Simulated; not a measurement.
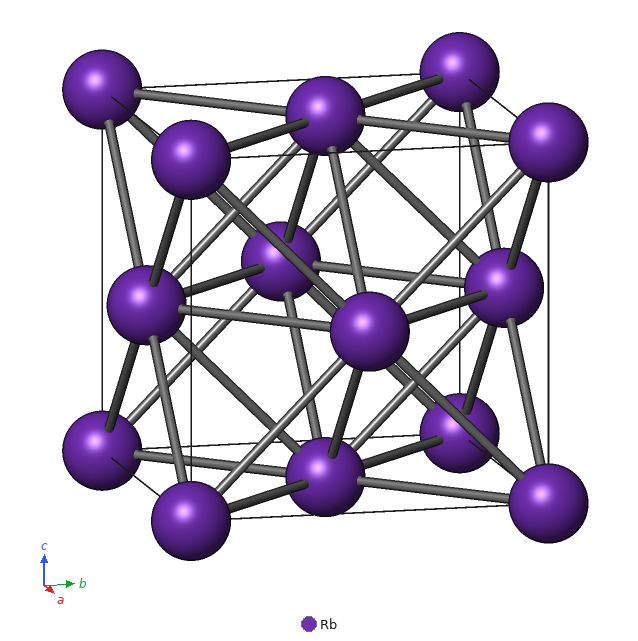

A ball-and-stick rendering, viewed slightly off an axis. Lines trace the edges of the conventional unit cell.

How many atoms make up the cell?

Answer. 4 (rubidium), counting shared atoms by their share.

Give the crystal system and centring.

Answer. Face-centred cubic.

What is the Hermann-Mauguin symbol of the space group?

Answer. Fm-3m (No. 225), with Rb on 4a.

Which known structure type is this?

Answer. Face-centred cubic (Cu type).

The structure was taken from a structure listed in the Materials Project. Earlier steps of the study may have refined or changed the cell and positions. It was set up as input for a calculation with the program.

Timing: the LDA single point behind this lasted 0.11 s of wall time on one thread (processor not recorded). The program was a development build.
